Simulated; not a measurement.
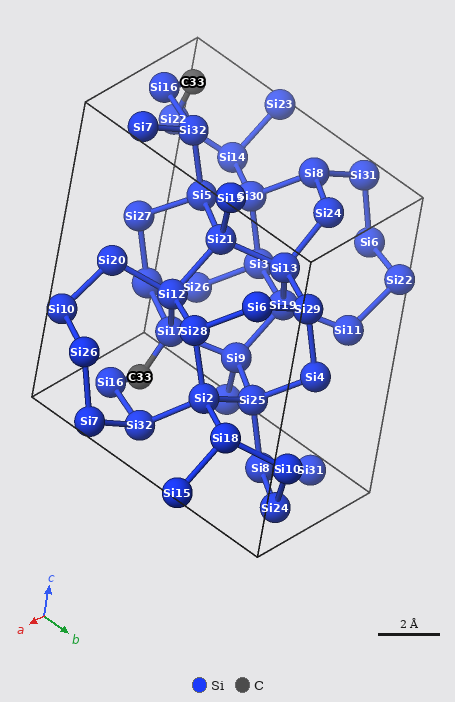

*The input geometry (ball-and-stick view of the cell of the calculation, seen slightly off an axis; atoms are numbered from 1 in the order of the input).*

Near neighbours in the crystal (not all of them lie inside the picture): Si has 4 Si at 2.31 to 2.44 Å; Si has 1 C at 1.75 Å and 2 Si at 2.31 to 2.32 Å; Si has 1 C at 1.82 Å and 3 Si at 2.33 to 2.44 Å; C has 3 Si at 1.75 to 1.82 Å.

**Nudged elastic band of Si₃₂C (part 1 of 3)**

- system: Si₃₂C (defect cell, 33 atoms in the cell)
- method: DFT PBE, scalar-relativistic, plane waves, PAW, no spin polarisation

The structure derives from a Materials Project entry. It belongs to a series of runs on one base structure; here: climbing-image band for the jump of C by 2.15 A. Figures and captions count atoms from 1; the log counts them from 0 in places.

**Log**
```
Warning: neb: disabling space-group detection — the band's intermediate images generally break the endpoint symmetry, so no spatial operation reduces the k-mesh or symmetrises the density, except that a semilocal band can use its path's symmetry ahead of convergence; time reversal is kept, so that k and −k are solved as one point where they differ and the mesh holds both, and exact exchange and, on two spinor components, a DFT+U term hold to it where the run has them: on two components no moment then forms, and a state that bears one, which a typed moment (crystal.atoms[].spin; refused beside efield: under a hybrid functional) reaches, can lie lower, under hf by electronvolts; crystal.symmetry.detect: false (a key that needs symmetry detection or time reversal refuses this as the deck is read) with time_reversal: false beside it drops time reversal too
Engine: dft, x86_64-unknown-linux-gnu
Pseudopotentials: kind: paw
Pseudopotential: Si, paw, valence charge 4, recommended cutoff 420 eV (normal), Si.paw
Pseudopotential: C, paw, valence charge 4, recommended cutoff 420 eV (normal), C.paw
Functional definition: PBE
  parameter kappa = 0.804
  parameter beta = 0.06672455060314922
  exchange = pbe_x(kappa = kappa, mu = beta*pi^2/3)
  correlation = pbe_c(beta = beta)
parallel-image band execution: 2 concurrent image workers
NEB image 0
Crystal: 33 atoms, lattice volume = 654.080 Å³
Basis set: ecut = 420 eV, 12787 PW (Γ), exchange–correlation on 128×128×144 points (8 copies of the dense FFT grid, shifted against one another)
Bands: 99, of which v1, the nominal top of the filled ones, is band 66 counted from 1 (65 counted from 0)
Symmetry: 1 space group operations
k-points: 4 of 8 (time reversal used)
Non-local potential: Si, projectors of the file, l = 0: 2, l = 1: 2, l = 2: 2
Non-local potential: C, projectors of the file, l = 0: 2, l = 1: 2, l = 2: 1
PAW form: soft (Blöchl's): semilocal exchange-correlation on the pseudo side does not see the compensation charge
PAW one-centre angular grid: Si, 110 points (default); XC on 64 Gauss nodes
PAW one-centre angular grid: C, 110 points (default); XC on 64 Gauss nodes
Initial density: superposition of atomic densities (neutral atoms: chi_scale 0, normalization atom), corrected by the library's trained network
Initial wavefunctions: pseudopotential atomic-orbital guess
Functional: x = pbe(κ = 0.804, μ = 0.2195149727645171), c = pbe(β = 0.06672455060314922)
SCF iter   1: F=—  HF=-20592.999920 eV  |F-HF|=—  |Δ(HF+E_count)|=         —  Δρ=4.06e-3  dr2=2.16e-1  ethr=1.77e-3  ⟨swp⟩=6.5  Hψ=1921  notcnv=0  defer=56
preconditioner: auto → Resta (q_TF=auto, 2.090 Å⁻¹)  ε∞=5.5  [insulator: Δε(μ)=0.309 eV  Ē_g=7.846 eV  σ=0.020 eV  W_gap=1.00  n_scr=100 (ndim 8)  ℏωp=16.7 eV  f_vac=0.000  D(μ)=0.00/eV (n_scr^D=0)  ε∞_Penn≈5.5]
SCF iter   2: F=—  HF=-20592.963179 eV  |F-HF|=—  |Δ(HF+E_count)|=   3.67e-2  Δρ=1.71e-3  dr2=3.17e-2  ethr=1.64e-4  ⟨swp⟩=2.8  Hψ=750  notcnv=0  defer=103
SCF iter   3: F=—  HF=-20592.959393 eV  |F-HF|=—  |Δ(HF+E_count)|=   3.79e-3  Δρ=7.74e-4  dr2=6.52e-3  ethr=2.40e-5  ⟨swp⟩=2.2  Hψ=585  notcnv=0  defer=104
SCF iter   4: F=—  HF=-20592.959257 eV  |F-HF|=—  |Δ(HF+E_count)|=   1.35e-4  Δρ=2.18e-4  dr2=4.37e-4  ethr=4.94e-6  ⟨swp⟩=2.0  Hψ=558  notcnv=0  defer=104
SCF iter   5: F=—  HF=-20592.959499 eV  |F-HF|=—  |Δ(HF+E_count)|=   2.41e-4  Δρ=5.21e-5  dr2=2.87e-5  ethr=3.31e-7  ⟨swp⟩=2.0  Hψ=556  notcnv=0  defer=104
SCF iter   6: F=—  HF=-20592.959695 eV  |F-HF|=—  |Δ(HF+E_count)|=   1.97e-4  Δρ=1.38e-5  dr2=2.61e-6  ethr=2.17e-8  ⟨swp⟩=2.0  Hψ=632  notcnv=0  defer=104
SCF iter   7: F=—  HF=-20592.959697 eV  |F-HF|=—  |Δ(HF+E_count)|=   1.70e-6  Δρ=3.91e-6  dr2=1.72e-7  ethr=1.98e-9  ⟨swp⟩=2.0  Hψ=556  notcnv=0  defer=104
SCF iter   8: F=-20592.959697 eV  HF=-20592.959697 eV  |F-HF|=3.38e-10  |Δ(HF+E_count)|=   1.13e-7  Δρ=1.01e-6  dr2=1.74e-8  ethr=7.58e-11  ⟨swp⟩=4.8  Hψ=1207  notcnv=0
SCF 1 converged in 8 iterations: F = -20592.959697 eV  dr2 = 1.74e-8
  greatest PAW one-centre occupation: 0.667 electrons in one spin orbital (limit 2), on the Si atom at site 15 (counted from 0), in its partial waves of l = 0
NSCF: frozen V_eff on 4 k-points
NEB image 4
SCF iter   1: F=—  HF=-20592.999932 eV  |F-HF|=—  |Δ(HF+E_count)|=         —  Δρ=4.06e-3  dr2=2.16e-1  ethr=1.77e-3  ⟨swp⟩=6.2  Hψ=1873  notcnv=0  defer=64
SCF iter   2: F=—  HF=-20592.963189 eV  |F-HF|=—  |Δ(HF+E_count)|=   3.67e-2  Δρ=1.71e-3  dr2=3.17e-2  ethr=1.64e-4  ⟨swp⟩=2.8  Hψ=750  notcnv=0  defer=103
SCF iter   3: F=—  HF=-20592.959407 eV  |F-HF|=—  |Δ(HF+E_count)|=   3.78e-3  Δρ=7.74e-4  dr2=6.52e-3  ethr=2.40e-5  ⟨swp⟩=2.2  Hψ=585  notcnv=0  defer=104
SCF iter   4: F=—  HF=-20592.959274 eV  |F-HF|=—  |Δ(HF+E_count)|=   1.34e-4  Δρ=2.18e-4  dr2=4.37e-4  ethr=4.94e-6  ⟨swp⟩=2.0  Hψ=558  notcnv=0  defer=104
SCF iter   5: F=—  HF=-20592.959499 eV  |F-HF|=—  |Δ(HF+E_count)|=   2.25e-4  Δρ=5.21e-5  dr2=2.87e-5  ethr=3.31e-7  ⟨swp⟩=2.0  Hψ=556  notcnv=0  defer=104
SCF iter   6: F=—  HF=-20592.959695 eV  |F-HF|=—  |Δ(HF+E_count)|=   1.96e-4  Δρ=1.38e-5  dr2=2.62e-6  ethr=2.17e-8  ⟨swp⟩=2.0  Hψ=632  notcnv=0  defer=104
SCF iter   7: F=—  HF=-20592.959697 eV  |F-HF|=—  |Δ(HF+E_count)|=   1.70e-6  Δρ=3.90e-6  dr2=1.71e-7  ethr=1.98e-9  ⟨swp⟩=2.0  Hψ=556  notcnv=0  defer=104
SCF iter   8: F=-20592.959697 eV  HF=-20592.959697 eV  |F-HF|=2.29e-10  |Δ(HF+E_count)|=   1.13e-7  Δρ=1.01e-6  dr2=1.73e-8  ethr=7.58e-11  ⟨swp⟩=4.8  Hψ=1207  notcnv=0
SCF 2 converged in 8 iterations: F = -20592.959697 eV  dr2 = 1.73e-8
[... from here on the iterations of each SCF are left out, up to the last one ...]
NSCF: frozen V_eff on 4 k-points
NEB end point (image 0): max|allowed force component| = 8.600e-3 eV/Å (the criterion of neb.relax_end_points is 1.000e-2)
NEB end point (image 4): max|allowed force component| = 8.599e-3 eV/Å (the criterion of neb.relax_end_points is 1.000e-2)
NEB image 1
preconditioner: auto → Resta (q_TF=auto, 2.090 Å⁻¹)  ε∞=5.5  [insulator: Δε(μ)=0.475 eV  Ē_g=7.857 eV  σ=0.020 eV  W_gap=1.00  n_scr=100 (ndim 8)  ℏωp=16.7 eV  f_vac=0.000  D(μ)=0.00/eV (n_scr^D=0)  ε∞_Penn≈5.5]
SCF 3 converged in 8 iterations: F = -20589.951737 eV  dr2 = 9.35e-9
NEB image 2
preconditioner: auto → Resta (q_TF=auto, 2.090 Å⁻¹)  ε∞=5.5  [insulator: Δε(μ)=0.294 eV  Ē_g=7.849 eV  σ=0.020 eV  W_gap=1.00  n_scr=100 (ndim 8)  ℏωp=16.7 eV  f_vac=0.000  D(μ)=0.00/eV (n_scr^D=0)  ε∞_Penn≈5.5]
SCF 4 converged in 7 iterations: F = -20586.692223 eV  dr2 = 1.52e-8
NEB image 3
SCF 5 converged in 8 iterations: F = -20589.951737 eV  dr2 = 9.37e-9
NEB iter   1: max|band force component| = 1.627e1 eV/Å  barrier→ = 6.2675 eV  barrier← = 6.2675 eV  Δτ_max = 0.1933 Å  (39 SCF iters)
NEB image 1
Initial density: handed on by an earlier stage of this run
Initial wavefunctions: those handed on with the density
preconditioner: auto → Kerker (q_TF=auto, 2.090 Å⁻¹)  [metal: Δε(μ)=0.008 eV  Ē_g=7.822 eV  σ=0.020 eV  W_gap=0.22  n_scr=100 (ndim 8)  ℏωp=16.7 eV  f_vac=0.000  D(μ)=27.15/eV (n_scr^D=230)]
preconditioner: auto → Resta (q_TF=auto, 2.090 Å⁻¹)  ε∞=5.5  [insulator: Δε(μ)=0.079 eV  Ē_g=7.829 eV  σ=0.020 eV  W_gap=0.99  n_scr=100 (ndim 8)  ℏωp=16.7 eV  f_vac=0.000  D(μ)=0.60/eV (n_scr^D=0)  ε∞_Penn≈5.5]
SCF 6 converged in 8 iterations: F = -20591.542054 eV  dr2 = 7.69e-9
NEB image 2
preconditioner: auto → Resta (q_TF=auto, 2.090 Å⁻¹)  ε∞=5.6  [insulator: Δε(μ)=0.069 eV  Ē_g=7.810 eV  σ=0.020 eV  W_gap=0.99  n_scr=100 (ndim 8)  ℏωp=16.7 eV  f_vac=0.000  D(μ)=1.46/eV (n_scr^D=0)  ε∞_Penn≈5.6]
preconditioner: auto → Kerker (q_TF=auto, 2.090 Å⁻¹)  [metal: Δε(μ)=0.016 eV  Ē_g=7.824 eV  σ=0.020 eV  W_gap=0.44  n_scr=100 (ndim 8)  ℏωp=16.7 eV  f_vac=0.000  D(μ)=23.86/eV (n_scr^D=194)]
preconditioner: auto → Resta (q_TF=auto, 2.090 Å⁻¹)  ε∞=5.5  [insulator: Δε(μ)=0.050 eV  Ē_g=7.825 eV  σ=0.020 eV  W_gap=0.93  n_scr=100 (ndim 8)  ℏωp=16.7 eV  f_vac=0.000  D(μ)=5.75/eV (n_scr^D=18)  ε∞_Penn≈5.5]
SCF 7 converged in 8 iterations: F = -20590.341753 eV  dr2 = 3.89e-8
NEB image 3
preconditioner: auto → Resta (q_TF=auto, 2.090 Å⁻¹)  ε∞=5.5  [insulator: Δε(μ)=0.079 eV  Ē_g=7.829 eV  σ=0.020 eV  W_gap=0.99  n_scr=100 (ndim 8)  ℏωp=16.7 eV  f_vac=0.000  D(μ)=0.59/eV (n_scr^D=0)  ε∞_Penn≈5.5]
SCF 8 converged in 8 iterations: F = -20591.542054 eV  dr2 = 7.65e-9
NEB iter   2: max|band force component| = 7.289e0 eV/Å  barrier→ = 2.6179 eV  barrier← = 2.6179 eV  Δτ_max = 0.1915 Å  (24 SCF iters)
[... from here on the SCF iterations and repeated set-up lines of each step are left out, up to the last step ...]
NEB image 1
SCF 9 converged in 7 iterations: F = -20592.212051 eV  dr2 = 4.13e-8
NEB image 2
SCF 10 converged in 8 iterations: F = -20591.541640 eV  dr2 = 3.94e-8
NEB image 3
SCF 11 converged in 7 iterations: F = -20592.212051 eV  dr2 = 4.12e-8
NEB iter   3: max|band force component| = 2.804e0 eV/Å  barrier→ = 1.4181 eV  barrier← = 1.4181 eV  Δτ_max = 0.1499 Å  (22 SCF iters)
NEB image 1
SCF 12 converged in 9 iterations: F = -20592.196898 eV  dr2 = 1.02e-8
NEB image 2
SCF 13 converged in 7 iterations: F = -20591.821209 eV  dr2 = 4.65e-8
NEB image 3
SCF 14 converged in 9 iterations: F = -20592.196898 eV  dr2 = 1.01e-8
NEB iter   4: max|band force component| = 6.325e-1 eV/Å  barrier→ = 1.1385 eV  barrier← = 1.1385 eV  Δτ_max = 0.0441 Å  (25 SCF iters)
NEB image 1
SCF 15 converged in 8 iterations: F = -20592.235462 eV  dr2 = 2.05e-8
NEB image 2
SCF 16 converged in 6 iterations: F = -20591.848880 eV  dr2 = 4.23e-8
NEB image 3
SCF 17 converged in 8 iterations: F = -20592.235461 eV  dr2 = 2.05e-8
NEB iter   5: max|band force component| = 1.923e-1 eV/Å  barrier→ = 1.1108 eV  barrier← = 1.1108 eV  CI = image 2  Δτ_max = 0.1984 Å  (22 SCF iters)
NEB image 1
SCF 18 converged in 7 iterations: F = -20592.058422 eV  dr2 = 5.67e-8
NEB image 2
SCF 19 converged in 7 iterations: F = -20591.822532 eV  dr2 = 5.55e-9
NEB image 3
SCF 20 converged in 7 iterations: F = -20592.411830 eV  dr2 = 9.15e-8
NEB iter   6: max|band force component| = 4.623e-1 eV/Å  barrier→ = 1.1372 eV  barrier← = 1.1372 eV  CI = image 2  Δτ_max = 0.1001 Å  (21 SCF iters)
NEB image 1
SCF 21 converged in 6 iterations: F = -20592.140275 eV  dr2 = 3.38e-8
NEB image 2
SCF 22 converged in 6 iterations: F = -20591.841308 eV  dr2 = 1.90e-8
NEB image 3
SCF 23 converged in 7 iterations: F = -20592.340889 eV  dr2 = 5.38e-8
NEB iter   7: max|band force component| = 2.440e-1 eV/Å  barrier→ = 1.1184 eV  barrier← = 1.1184 eV  CI = image 2  Δτ_max = 0.0384 Å  (19 SCF iters)
NEB image 1
SCF 24 converged in 6 iterations: F = -20592.167712 eV  dr2 = 3.46e-9
NEB image 2
SCF 25 converged in 6 iterations: F = -20591.855435 eV  dr2 = 9.99e-9
NEB image 3
SCF 26 converged in 6 iterations: F = -20592.353728 eV  dr2 = 2.60e-8
NEB iter   8: max|band force component| = 1.133e-1 eV/Å  barrier→ = 1.1043 eV  barrier← = 1.1043 eV  CI = image 2  Δτ_max = 0.0141 Å  (18 SCF iters)
NEB image 1
preconditioner: auto → Resta (q_TF=auto, 2.090 Å⁻¹)  ε∞=5.5  [insulator: Δε(μ)=0.036 eV  Ē_g=7.825 eV  σ=0.020 eV  W_gap=0.79  n_scr=100 (ndim 8)  ℏωp=16.7 eV  f_vac=0.000  D(μ)=12.76/eV (n_scr^D=60)  ε∞_Penn≈5.5]
SCF 27 converged in 6 iterations: F = -20592.182663 eV  dr2 = 1.34e-9
NEB image 2
preconditioner: auto → Resta (q_TF=auto, 2.090 Å⁻¹)  ε∞=5.6  [insulator: Δε(μ)=0.095 eV  Ē_g=7.814 eV  σ=0.020 eV  W_gap=1.00  n_scr=100 (ndim 8)  ℏωp=16.7 eV  f_vac=0.000  D(μ)=0.10/eV (n_scr^D=0)  ε∞_Penn≈5.6]
SCF 28 converged in 6 iterations: F = -20591.858241 eV  dr2 = 1.16e-9
NEB image 3
iter 1 solved again at ethr=3.48e-6 eV; its pass at ethr=3.10e-3 eV (dr2=4.59e-3 eV) is discarded
SCF iter   1: F=—  HF=-20592.339896 eV  |F-HF|=—  |Δ(HF+E_count)|=         —  Δρ=6.94e-4  dr2=4.57e-3  ethr=3.48e-6  ⟨swp⟩=4.2  Hψ=1340  notcnv=0
preconditioner: auto → Resta (q_TF=auto, 2.090 Å⁻¹)  ε∞=5.5  [insulator: Δε(μ)=0.027 eV  Ē_g=7.828 eV  σ=0.020 eV  W_gap=0.66  n_scr=100 (ndim 8)  ℏωp=16.7 eV  f_vac=0.000  D(μ)=17.90/eV (n_scr^D=128)  ε∞_Penn≈5.5]
SCF iter   2: F=—  HF=-20592.339459 eV  |F-HF|=—  |Δ(HF+E_count)|=   4.36e-4  Δρ=2.44e-4  dr2=2.95e-4  ethr=3.47e-6  ⟨swp⟩=1.5  Hψ=398  notcnv=0
SCF iter   3: F=—  HF=-20592.339419 eV  |F-HF|=—  |Δ(HF+E_count)|=   4.07e-5  Δρ=9.81e-5  dr2=4.45e-5  ethr=2.24e-7  ⟨swp⟩=1.8  Hψ=399  notcnv=0
SCF iter   4: F=—  HF=-20592.339601 eV  |F-HF|=—  |Δ(HF+E_count)|=   1.82e-4  Δρ=9.68e-6  dr2=7.26e-7  ethr=3.37e-8  ⟨swp⟩=2.2  Hψ=660  notcnv=0
iter 5 did not close the SCF: its close was put off for the readings that it lacked (scf_convergence_deferred on its scf_iter line)
SCF iter   5: F=-20592.339601 eV  HF=-20592.339601 eV  |F-HF|=6.06e-9  |Δ(HF+E_count)|=   1.12e-7  Δρ=2.17e-6  dr2=5.25e-8  ethr=5.50e-10  ⟨swp⟩=2.0  Hψ=661  notcnv=0
SCF iter   6: F=-20592.339601 eV  HF=-20592.339601 eV  |F-HF|=3.89e-9  |Δ(HF+E_count)|=   1.66e-8  Δρ=6.86e-7  dr2=5.04e-9  ethr=3.98e-11  ⟨swp⟩=2.0  Hψ=1310  notcnv=0
SCF 29 converged in 6 iterations: F = -20592.339601 eV  dr2 = 5.04e-9
NEB image 1
NSCF: frozen V_eff on 4 k-points
NEB image 3
NSCF: frozen V_eff on 4 k-points
NEB image 2
NSCF: frozen V_eff on 4 k-points
the band table was solved once a step of the walk had ended and its energy, with any forces and stress, was formed, with the checks that follow a solve (1772 applications of the Hamiltonian). They found nothing against the state; the energy, forces and stress were not computed again (output.eigenvalues in the input reference)
NEB iter   9: max|band force component| = 3.554e-2 eV/Å  barrier→ = 1.1015 eV  barrier← = 1.1015 eV  CI = image 2  Δτ_max = 0.0000 Å  (18 SCF iters)
```

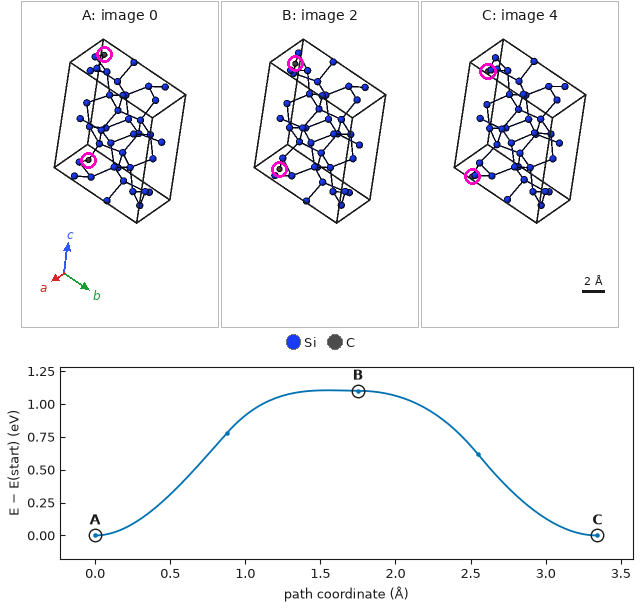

*Images of the last band (counted from 0; ball-and-stick, reduced simulation cell, seen slightly off an axis), with the moving atom and its periodic copies ringed, above the energy along the path; the line is a cubic interpolation that uses the forces.*

The highest image is number 2, 1.101 eV above the start and 1.101 eV above the end (the climbing image); start and end have the same energy. The path is 3.34 Å long, and C33 moves most (2.15 Å). The band converged in 9 iterations.

```
SCF converged after 6 iterations
Free energy (F): -20591.858241 eV
Harris-Foulkes:  -20591.858241 eV  (|F-HF|=1.05e-9)
Internal energy: -20591.858219 eV  (E = F + TS)
E sigma→0 (E₀):  -20591.858230 eV
Entropy (-TS):   -0.000022 eV (-0.001 meV/atom)
Fermi energy:    6.572229 eV
--- Per-component energies (eV) ---
  E_band       = 137.814109
  E_kinetic    = 1378.775693
  E_local      = -1066.469887  (includes V_loc(G=0)·N_el)
  E_nonlocal   = 859.307652
  E_hartree    = 302.434660
  E_xc         = -1812.830811
  E_vxc        = -1553.558276  (∫ρ·V_xc dr)
  E_paw        = -16507.726562  (= ΣΔE_a)
  E_vpaw       = -85.110545  (= ΣTr[D̂ρ^β])
  E_aug_tail   = 0.000202  (compensation charges beyond the density's cutoff)
  E_ewald      = -3745.349166
  E_smearing   = -0.000022  (= −TS)
  E_closure    = 0.000000  (closes the sum)
  Σ components = -20591.858241   (vs F -20591.858241, Δ=0.00e0)
```

Timing: a run of the PBE path search behind this (33 atoms in its input) took 3.1 min of wall time on 4 threads of Intel Xeon Platinum 8488C (Sapphire Rapids), with a peak memory of 2.2 GiB. Launch command: `dft run input.yaml --threads 4 --pin off --max-ram 8192MiB --backend cpu --events-out ev --progress --plain --runs-dir out`. The host was shared, so the time is rough. The program was a development build.
